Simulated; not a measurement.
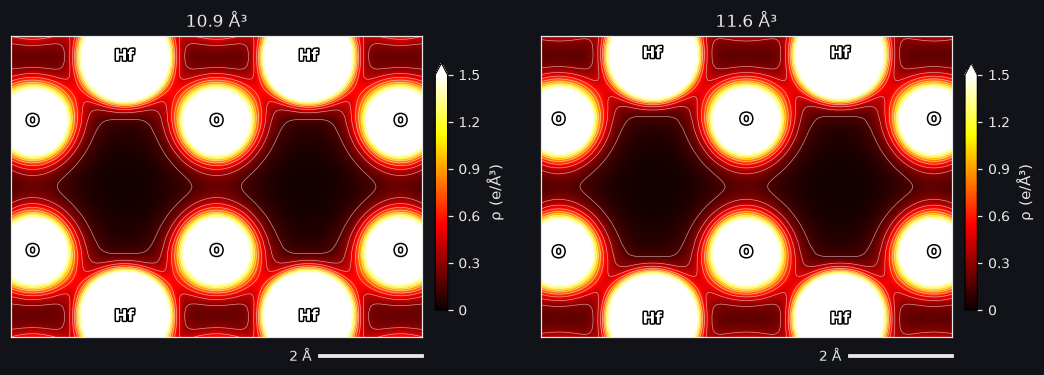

HfO2. The valence electron density of cells scaled evenly to different volumes (given per atom above each panel), on the (011̄) plane of each (indices in the axes of the cell below), at one length scale and on one colour scale.

Method: Kohn-Sham DFT of a periodic cell, LDA, built-in PAW.

In a PAW calculation such maps are meaningful between the atoms, not at the nuclei.

The largest cell:

```xyz
3
Lattice="0.0000 2.5912 2.5912 2.5912 0.0000 2.5912 2.5912 2.5912 0.0000" Properties=species:S:1:pos:R:3 pbc="T T T"
Hf    0.0000    0.0000    0.0000
O     3.8867    3.8867    3.8867
O     1.2956    1.2956    1.2956
```

| volume (Å³/atom) | Hf–O contact in the plane (Å) | ρ at its midpoint (e/Å³) | pressure (GPa) | gap on the mesh (eV) | 
| --- | --- | --- | --- | --- |
| 10.93 | 2.200 | 0.573 | −12.1 | 3.67 | 
| 11.15 | 2.215 | ? | ? | ? | 
| 11.60 | 2.244 | 0.516 | −24.1 | 3.52 | 

What values belong in the row with question marks?

Answer. Over the known rows ln ρ falls by 2.38 per Å of Hf–O distance (the line through the two), which gives 0.553 e/Å³ at 2.215 Å; the calculation gives 0.554 e/Å³. For the pressure, a straight line in volume between the neighbouring rows gives −16.0 GPa; the calculation gives −16.5, lower because pressure rises ever faster on compression. For the gap on the mesh, a straight line in volume between the neighbouring rows gives 3.62 eV; the calculation gives 3.61.

Wall time of the runs with 3 atoms in the input: LDA single point (2 runs), 1.2 to 1.3 s each; LDA band structure, 3 s. They ran on 2 threads of AMD EPYC 7R43 (Zen 3). Launch command: `dft run input.yaml --threads 2 --pin off --max-ram 5632MiB --backend cpu --events-out ev --progress --plain --runs-dir out`. This isn't a like-for-like benchmark. The hosts were shared with other jobs. The program was a development build.
